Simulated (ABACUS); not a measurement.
# MgAl2C2 (P-3m1) in ABACUS: reference runs

How does MgAl2C2 come out in PBE? The cell is run as given and disturbed.

Program: ABACUS 3.10.1. These are calculated values, not measurements. Logs are shortened: lines on timing, memory, paths and dates and some standing lists are left out, and cuts for length are marked.

## 1. The crystal as given

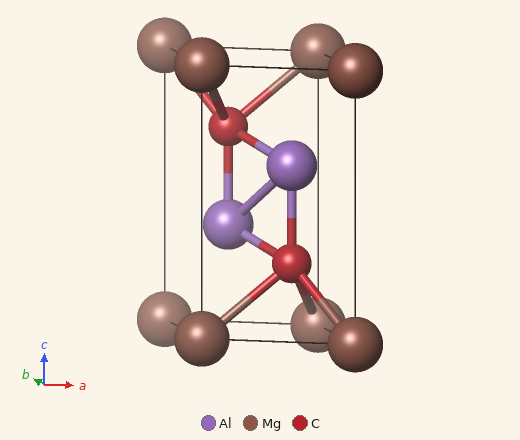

The structure, seen slightly off an axis (aluminium purple, magnesium brown, carbon red).

## 2. Single point, PBE

Input file INPUT:

```
INPUT_PARAMETERS
suffix              MgAl2C2
calculation         scf
basis_type          pw
pseudo_dir          ./
symmetry            1
dft_functional      pbe
ecutwfc             84
pseudo_rcut         10
nspin               1
nbands              16
ks_solver           dav
smearing_method     fd
smearing_sigma      0.00367493
scf_thr             1e-08
scf_nmax            100
mixing_type         broyden
mixing_beta         0.7
cal_force           1
cal_stress          1
out_chg             1
out_pot             2
out_elf             1
```

Input file STRU:

```
ATOMIC_SPECIES
Al 26.9815 Al.upf
Mg 24.3050 Mg.upf
C 12.0110 C.upf

LATTICE_CONSTANT
1.8897261246

LATTICE_VECTORS
3.3770000000 0.0000000000 0.0000000000
-1.6885000000 2.9245677886 0.0000000000
0.0000000000 0.0000000000 5.8170000000

ATOMIC_POSITIONS
Direct

Al
0.0
2
0.6666666667 0.3333333333 0.6227000000 1 1 1
0.3333333333 0.6666666667 0.3773000000 1 1 1

Mg
0.0
1
0.0000000000 0.0000000000 0.0000000000 1 1 1

C
0.0
2
0.6666666667 0.3333333333 0.2654000000 1 1 1
0.3333333333 0.6666666667 0.7346000000 1 1 1
```

Input file KPT:

```
K_POINTS
0
Gamma
9 9 5 0 0 0
```

Potentials or basis: PseudoDojo NC SR 0.4.1 PBE standard, plane waves.

On the command line:

```bash
> OMP_NUM_THREADS=1 mpirun -np 4 abacus > log
```

running log:

```text
ABACUS v3.10.1

               Atomic-orbital Based Ab-initio Computation at UStc

 ------------------------------------------------------------------------------------

 READING GENERAL INFORMATION
                           global_out_dir = OUT.MgAl2C2/
                           global_in_card = INPUT
                               pseudo_dir = ./
                              orbital_dir =
                                    DSIZE = 4
                                    GSIZE = 1

 READING UNITCELL INFORMATION
                                    ntype = 3
                  lattice constant (Bohr) = 1.88973
              lattice constant (Angstrom) = 1

 READING ATOM TYPE 1
                               atom label = Al
                      L=0, number of zeta = 1
                      L=1, number of zeta = 1
                      L=2, number of zeta = 1
             number of atom for this type = 2

 READING ATOM TYPE 2
                               atom label = Mg
                      L=0, number of zeta = 1
                      L=1, number of zeta = 1
                      L=2, number of zeta = 1
             number of atom for this type = 1

 READING ATOM TYPE 3
                               atom label = C
                      L=0, number of zeta = 1
                      L=1, number of zeta = 1
                      L=2, number of zeta = 1
             number of atom for this type = 2

                        TOTAL ATOM NUMBER = 5
DIRECT COORDINATES
    atom                   x                   y                   z     mag                  vx                  vy                  vz
taud_Al1            0.6666666667        0.3333333333        0.6227000000  0.0000        0.0000000000        0.0000000000        0.0000000000
taud_Al2            0.3333333333        0.6666666667        0.3773000000  0.0000        0.0000000000        0.0000000000        0.0000000000
taud_Mg1            0.0000000000        0.0000000000        0.0000000000  0.0000        0.0000000000        0.0000000000        0.0000000000
taud_C1            0.6666666667        0.3333333333        0.2654000000  0.0000        0.0000000000        0.0000000000        0.0000000000
taud_C2            0.3333333333        0.6666666667        0.7346000000  0.0000        0.0000000000        0.0000000000        0.0000000000

                          Volume (Bohr^3) = 387.693
                             Volume (A^3) = 57.4502

 Lattice vectors: (Cartesian coordinate: in unit of a_0)
               +3.377                  +0                  +0
              -1.6885            +2.92457                  +0
                   +0                  +0              +5.817
 Reciprocal vectors: (Cartesian coordinate: in unit of 2 pi/a_0)
            +0.296121           +0.170965                  -0
                   -0           +0.341931                  -0
                   +0                  -0            +0.17191
 The esolver type has been set to : ksdft_pw

                PAO radial cut off (Bohr) = 10

 Read in pseudopotential file is Al.upf
                     pseudopotential type = NC
          exchange-correlation functional = PBE
                 nonlocal core correction = 1
                        valence electrons = 3
                                     lmax = 2
                           number of zeta = 2
                     number of projectors = 6
                           L of projector = 0
[... 5 lines left out ...]
                PAO radial cut off (Bohr) = 10

 Read in pseudopotential file is Mg.upf
                     pseudopotential type = NC
          exchange-correlation functional = PBE
                 nonlocal core correction = 0
                        valence electrons = 10
                                     lmax = 1
                           number of zeta = 3
                     number of projectors = 4
                           L of projector = 0
                           L of projector = 0
                           L of projector = 1
                           L of projector = 1
                PAO radial cut off (Bohr) = 10

 Read in pseudopotential file is C.upf
                     pseudopotential type = NC
          exchange-correlation functional = PBE
                 nonlocal core correction = 1
                        valence electrons = 4
                                     lmax = 1
                           number of zeta = 2
                     number of projectors = 4
                           L of projector = 0
                           L of projector = 0
                           L of projector = 1
                           L of projector = 1
     initial pseudo atomic orbital number = 21

 SETUP THE ELECTRONS NUMBER
            electron number of element Al = 3
      total electron number of element Al = 6
            electron number of element Mg = 10
      total electron number of element Mg = 10
             electron number of element C = 4
       total electron number of element C = 8
            AUTOSET number of electrons:  = 24
                           occupied bands = 12
                                   NBANDS = 16
                                   NLOCAL = 45

%%%%%%%%%%%%%%%%%%%%%%%%%%%%%%%%%%%%%%%%%%%%%%%%%%%%%%%%%%%%%%%%%%%%%%%%%%%%%%%%%%%%%%%%%%%%%%%%%%%%%%%%%%
 Warning: the number of valence electrons in pseudopotential > 2 for Mg: [Ne] 3s2
 Pseudopotentials with additional electrons can yield (more) accurate outcomes, but may be less efficient.
 If you're confident that your chosen pseudopotential is appropriate, you can safely ignore this warning.
%%%%%%%%%%%%%%%%%%%%%%%%%%%%%%%%%%%%%%%%%%%%%%%%%%%%%%%%%%%%%%%%%%%%%%%%%%%%%%%%%%%%%%%%%%%%%%%%%%%%%%%%%%

 SETUP THE PLANE WAVE BASIS
 energy cutoff for charge/potential (unit:Ry) = 336
            fft grid for charge/potential = [ 40, 40, 72 ]
                        fft grid division = [ 1, 1, 1 ]
        big fft grid for charge/potential = [ 40, 40, 72 ]
                                     nbxx = 28800
                                     nrxx = 28800

 SETUP PLANE WAVES FOR CHARGE/POTENTIAL
[... 61 lines left out ...]
                                       C6 = 0
                                       S1 = 3
                                       S3 = 0
                                       S4 = 0
                                       S6 = 2
               POINT GROUP IN SPACE GROUP = D_3d

 SETUP K-POINTS
                                    nspin = 1
                   Input type of k points = Monkhorst-Pack(Gamma)
                                   nkstot = 405
                       right hand lattice = 1
(for reciprocal lattice: )
                             BRAVAIS TYPE = 4
                     BRAVAIS LATTICE NAME = 04. Hexagonal cell
                                    ibrav = 4
                       right hand lattice = 1
(for k-lattice: )
                             BRAVAIS TYPE = 4
                     BRAVAIS LATTICE NAME = 04. Hexagonal cell
                                    ibrav = 4
                       right hand lattice = 1
                        ROTATION MATRICES = 24
                               nkstot_ibz = 50
K-POINTS REDUCTION ACCORDING TO SYMMETRY
     IBZ    DIRECT_X    DIRECT_Y    DIRECT_Z  WEIGHT  ibz2bz
       1  0.00000000  0.00000000  0.00000000  0.0025       0
       2 -0.11111111  0.11111111  0.00000000  0.0148       1
       3 -0.22222222  0.22222222  0.00000000  0.0148       2
       4 -0.33333333  0.33333333  0.00000000  0.0148       3
       5 -0.44444444  0.44444444  0.00000000  0.0148       4
       6 -0.11111111  0.22222222  0.00000000  0.0148      10
[... 22 lines left out ...]
      29  0.44444444  0.33333333  0.20000000  0.0296     102
      30  0.33333333  0.44444444  0.20000000  0.0296     103
[... 20 further k points ...]

                               nkstot now = 50
[... K-POINTS DIRECT COORDINATES: 50 rows ...]

           k-point number in this process = 50
       minimum distributed K point number = 50
[... stars of the k points ...]

[... K-POINTS CARTESIAN COORDINATES: 50 rows ...]

[... K-POINTS DIRECT COORDINATES: 50 rows ...]

 SETUP PLANE WAVES FOR WAVE FUNCTIONS
     energy cutoff for wavefunc (unit:Ry) = 84
              fft grid for wave functions = [ 40, 40, 72 ]
                    number of plane waves = 6677
                         number of sticks = 283

 PARALLEL PW FOR WAVE FUNCTIONS
     PROC   COLUMNS(POT)             PW
        1             70           1666
        2             71           1671
        3             71           1671
        4             71           1669
 --------------- sum -------------------
        4            283           6677

 SETUP NONLOCAL PSEUDOPOTENTIALS IN PLANE WAVE BASIS
 Al non-local projectors:
 projector 1 L=0
 projector 2 L=0
 projector 3 L=1
 projector 4 L=1
 projector 5 L=2
 projector 6 L=2
 Mg non-local projectors:
 projector 1 L=0
 projector 2 L=0
 projector 3 L=1
 projector 4 L=1
 C non-local projectors:
 projector 1 L=0
 projector 2 L=0
 projector 3 L=1
 projector 4 L=1
      TOTAL NUMBER OF NONLOCAL PROJECTORS = 60

 Init Non-Local PseudoPotential table :
 Init Non-Local-Pseudopotential done.

                                     npwx = 1274

 Make real space PAO into reciprocal space.
       max mesh points in Pseudopotential = 1001
     dq(describe PAO in reciprocal space) = 0.01
                                    max q = 1104

 number of pseudo atomic orbitals for Al is 2
WARNING: norm of atomic wavefunction # 1 of atomic type Al is 0.99999, renormalized
WARNING: norm of atomic wavefunction # 2 of atomic type Al is 0.998797, renormalized

 number of pseudo atomic orbitals for Mg is 3
WARNING: norm of atomic wavefunction # 3 of atomic type Mg is 0.9998, renormalized

 number of pseudo atomic orbitals for C is 2
WARNING: norm of atomic wavefunction # 2 of atomic type C is 0.999989, renormalized

 -------------------------------------------
 SELF-CONSISTENT
 -------------------------------------------
                                 init_chg = atomic

 PW ALGORITHM --------------- ION=   1  ELEC=   1--------------------------------

 Density error is 0.961262902207
                          Error Threshold = 0.01
----------------------------------------------------------
     Energy           Rydberg                 eV
----------------------------------------------------------
 E_KohnSham     -151.8260137158      -2065.6988911615
 E_Harris       -152.2756903152      -2071.8170551698
 E_Fermi        0.5778828022         7.8624988866
----------------------------------------------------------
[... 75 lines left out ...]
 Density error is 8.85080695601e-09
                          Error Threshold = 1.85169757033e-10
----------------------------------------------------------
     Energy           Rydberg                 eV
----------------------------------------------------------
 E_KohnSham     -152.1461723415      -2070.0548727338
 E_KS(sigma->0) -152.1461723413      -2070.0548727314
 E_Harris       -152.1463088380      -2070.0567298651
 E_band         -20.3889437796       -277.4058116036
 E_one_elec     -85.6383592229       -1165.1696528028
 E_Hartree      49.9518670180        679.6300171826
 E_xc           -29.0247843620       -394.9024505448
 E_Ewald        -87.4348957741       -1189.6127865640
 E_entropy(-TS) -0.0000000004        -0.0000000049
 E_descf        0.0000000000         0.0000000000
 E_exx          0.0000000000         0.0000000000
 E_Fermi        0.6845047005         9.3131642346
----------------------------------------------------------

 charge density convergence is achieved
 final etot is -2070.0548727 eV
 EFERMI = 9.3131642346 eV
The vacuum level is 2.9981801865 eV

 STATE ENERGY(eV) AND OCCUPATIONS    NSPIN == 1
 1/50 kpoint (Cartesian) = 0.0000 0.0000 0.0000 (1274 pws)
       1       -66.6499     0.00493827
       2       -33.4121     0.00493827
       3       -33.4058     0.00493827
       4       -33.4058     0.00493827
       5       -4.91729     0.00493827
       6       -2.16867     0.00493827
[... 8 lines left out ...]
      15        15.1380    1.25774e-53
      16        15.1380    1.25774e-53
[... 76 lines left out ...]
       3       -33.4099      0.0296296
       4       -33.4070      0.0296296
       5       -4.41009      0.0296296
       6       -1.82587      0.0296296
[... 8 lines left out ...]
      15        13.6768    3.71140e-40
      16        15.1813    3.17342e-53

[... levels at 44 further k points ...]

------------------------------------------------------------------------------------------
 TOTAL-FORCE (eV/Angstrom)
------------------------------------------------------------------------------------------
                       Al1         0.0000000000         0.0000000000         3.0716253954
                       Al2         0.0000000000         0.0000000000        -3.0716253954
                       Mg1         0.0000000000         0.0000000000         0.0000000000
                        C1         0.0000000000         0.0000000000         0.7944538759
                        C2         0.0000000000         0.0000000000        -0.7944538759
------------------------------------------------------------------------------------------

----------------------------------------------------------------
 TOTAL-STRESS (KBAR)
----------------------------------------------------------------
        39.1756176851        -0.0000000000         0.0000000000
        -0.0000000000        39.1756176846         0.0000000000
         0.0000000000        -0.0000000000        11.7127904463
----------------------------------------------------------------
 TOTAL-PRESSURE: 30.021342 KBAR

 --------------------------------------------
 !FINAL_ETOT_IS -2070.0548727338364188 eV
 --------------------------------------------
```

Run time: 15 s. Hardware: 4 MPI ranks of Intel Xeon 6975P-C (Granite Rapids), shared host; peak memory 0.32 GiB.

What came out:

| Property | Result |
| --- | --- |
| Free energy | -2070.0549 eV |
| Pressure | 3.0 GPa |
| Largest force | 3.072 eV/Å |
| Band gap on the k mesh | 1.64 eV, indirect (least direct gap 2.58 eV) |

Forces in eV/Å, atoms in the order of the input:
```
Al   0.000  0.000  3.072
Al   0.000  0.000 -3.072
Mg   0.000  0.000  0.000
C    0.000  0.000  0.794
C    0.000  0.000 -0.794
```

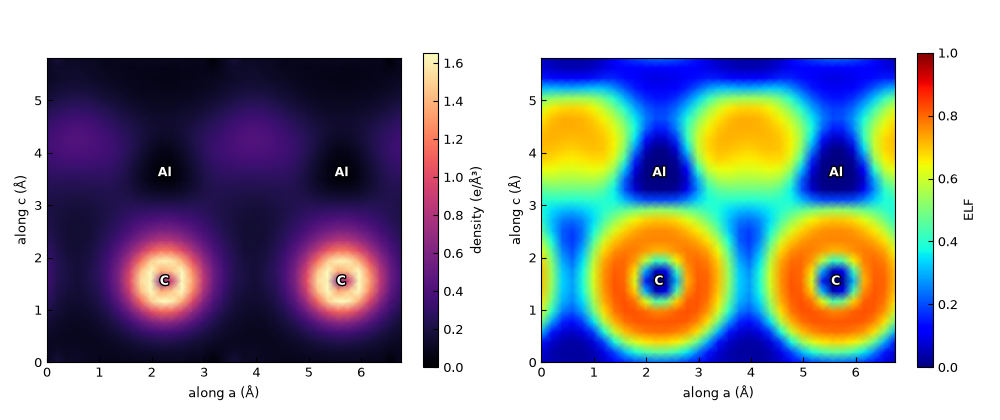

Density (left) and ELF (right) in the ac plane at y = 0.333 (fractional), which holds Al and C. Only atoms in the plane are labelled. Both are smooth pseudo-fields of the valence electrons: close to the nuclei they are not physical.

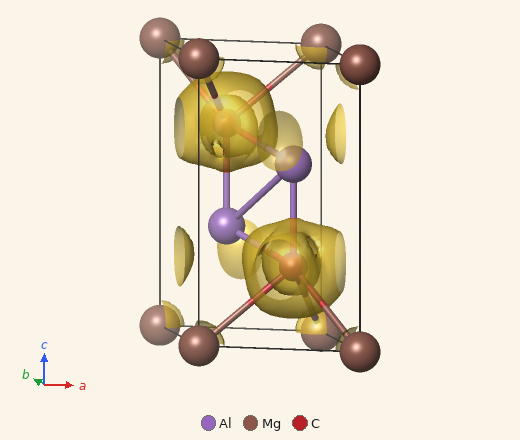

Surface of ELF = 0.76, just under the lower of the main maxima, in one cell; it is cut at the cell's faces.

The highest ELF values outside the cores: 0.86 on the C–Al line, 0.8 Å from C; 0.82 in the shell around C, 0.8 Å from C.

Caveat: there are fewer bands than atomic start orbitals, so a level may be missed at k points of high symmetry; an odd mesh through Γ misses points on the zone boundary, where band edges often lie.

(Part 1 of 2 ends here.)
